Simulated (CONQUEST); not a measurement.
# A series of single points on PtS

System: PtS (P4₂/mmc, 4 atoms in the cell).
Method: Kohn-Sham DFT of a periodic cell, PBEsol, PseudoDojo NC PBEsol, no spin polarisation (CONQUEST 1.3).

The 7 runs differ only in the geometry, by an even scaling of the cell at fixed fractional positions. The structure derives from a Materials Project entry.

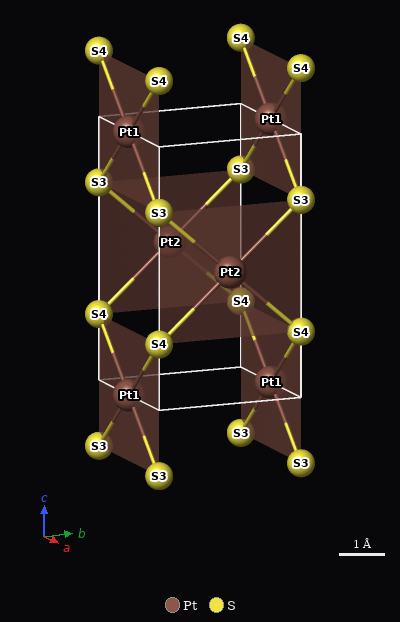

Figure 1. The structure of run 4 (polyhedral view of the cell of the calculation, seen slightly off an axis; polyhedra are completed across the faces of the cell; atoms are numbered from 1 in the order of the input). An atom can appear more than once, as a periodic image.

**Input of run 4**
```
IO.Title PtS
IO.Coordinates coords.dat
IO.FractionalAtomicCoords T
IO.Iprint 2
IO.Iprint_init 1
General.NumberOfSpecies 2
General.PseudopotentialType hamann
AtomMove.TypeOfRun static
AtomMove.FullStress T
Grid.PointsAlongX 36
Grid.PointsAlongY 36
Grid.PointsAlongZ 60
DM.SolutionMethod diagon
Diag.MPMesh T
Diag.GammaCentred T
Diag.MPMeshX 8
Diag.MPMeshY 8
Diag.MPMeshZ 5
Diag.kT 0.00183747
minE.SCTolerance 1e-6
SC.MaxIters 100
IO.AtomChargeOutput T
%block ChemicalSpeciesLabel
1 195.080 Pt
2 32.070 S
%endblock
```

Command:
```bash
OMP_NUM_THREADS=1 Conquest
```

Lattice vectors (Å) and fractional positions of run 4:
```
   3.494462    0.000000    0.000000
   0.000000    3.494462    0.000000
   0.000000    0.000000    6.116294
Pt  0.500000  0.000000  0.000000
Pt  0.000000  0.500000  0.500000
S   0.000000  0.000000  0.750000
S   0.000000  0.000000  0.250000
```

Run 5 has the same physical settings and fractional positions; its lattice vectors (Å) are:
```
   3.517605    0.000000    0.000000
   0.000000    3.517605    0.000000
   0.000000    0.000000    6.156800
```

**Results, with one run withheld**

| run | volume per atom (Å³) | free energy per atom, from the lowest run given (meV) | pressure (GPa) | gap on the mesh (eV) |
| --- | --- | --- | --- | --- |
| 1 | 17.552 | 37.42 | 11.33 | 0.44 |
| 2 | 17.925 | 16.51 | 7.04 | 0.33 |
| 3 | 18.298 | 4.42 | 3.51 | 0.24 |
| 4 | 18.672 | 0.00 | 0.42 | 0.15 |
| 5 | 19.045 | ? | ? | ? |
| 6 | 19.419 | 12.56 | −5.41 | 0.00 |
| 7 | 19.792 | 27.39 | −7.34 | 0.00 |

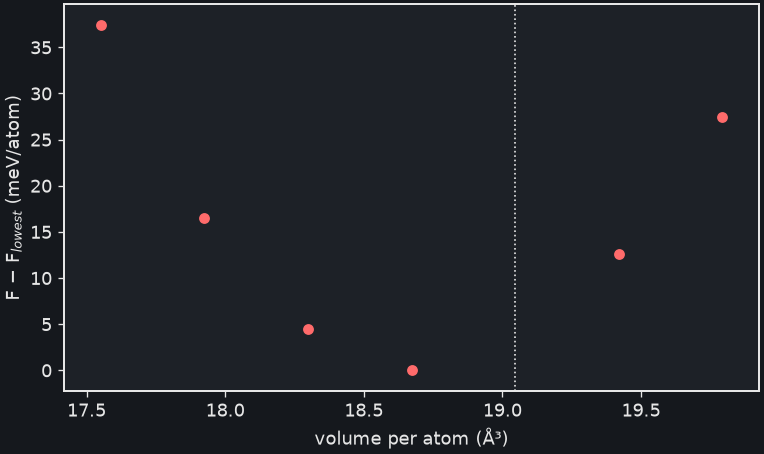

Figure 2. Free energy per atom of the runs given; the dotted line marks run 5.

Fit the runs given and predict run 5.

A cubic polynomial in V^(−2/3) (the Birch–Murnaghan form), fitted to the 6 runs given, misses them by at most 0.16 meV per atom. With x = V^(−2/3) − 0.14254 Å⁻², it reads F = 0.48528 + 1160.6 x + 9.9108e+05 x² + 1.8493e+06 x³ (meV per atom). At run 5 it gives 3.10 meV per atom, and the run itself gives 2.95. The slope of the fit gives a pressure −dF/dV of −2.68 GPa there, and the run prints −2.82 GPa. The two needn't agree exactly: the fit is approximate, and the printed stress carries an error of its own. The fit has its minimum at 18.697 Å³ per atom, where V d²F/dV² gives 152 GPa. Cell shape and fractional positions are held, so this is the stiffness under even scaling; the relaxed bulk modulus wasn't computed. The gap on the mesh lies between 0.00 eV (run 5) and 0.44 eV (run 1); run 5 has 0.00 eV. These are gaps of this functional on this mesh, which can miss the band edges; they aren't the measured gap.

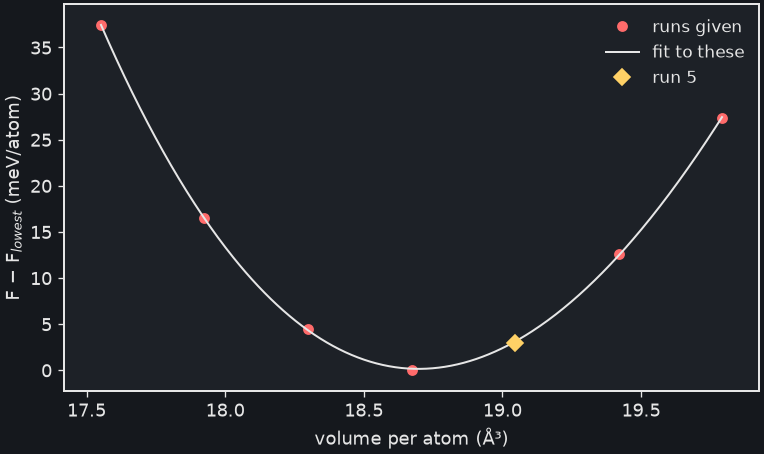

Figure 3. The fit and the withheld run.

**Some lines of the output (run 5)**
```
[...]
          DFT Total Energy                 :      -283.121099003956374 Ha
          Free Energy (E-TS)               :      -283.160423104738868 Ha
          DFT Total Energy                 :      -283.151959189319598 Ha
          Free Energy (E-TS)               :      -283.157545263129293 Ha
          DFT Total Energy                 :      -283.157435653147616 Ha
          Free Energy (E-TS)               :      -283.157525150495019 Ha
          DFT Total Energy                 :      -283.157455851903251 Ha
          Free Energy (E-TS)               :      -283.157524191618506 Ha
          DFT Total Energy                 :      -283.157457279397420 Ha
          Free Energy (E-TS)               :      -283.157524193227061 Ha
          DFT Total Energy                 :      -283.157457572090379 Ha
      | Free Energy as E-TS      =      -283.157524193227061 Ha
      |* DFT total energy        =      -283.157457572090379 Ha
    force: Average pressure:     -2.82010015 GPa
```

Notes: Spin–orbit coupling is left out, which matters for Pt. With a small basis of atomic orbitals these values can differ much from converged plane-wave results.

Cost: 7 timed runs behind this (PBEsol equation of state) took 2.4 to 3.2 min of wall time each (median 2.7 min), on one thread of Intel Xeon at 2.5 GHz (Skylake/Cascade Lake). The hosts were shared with other jobs.
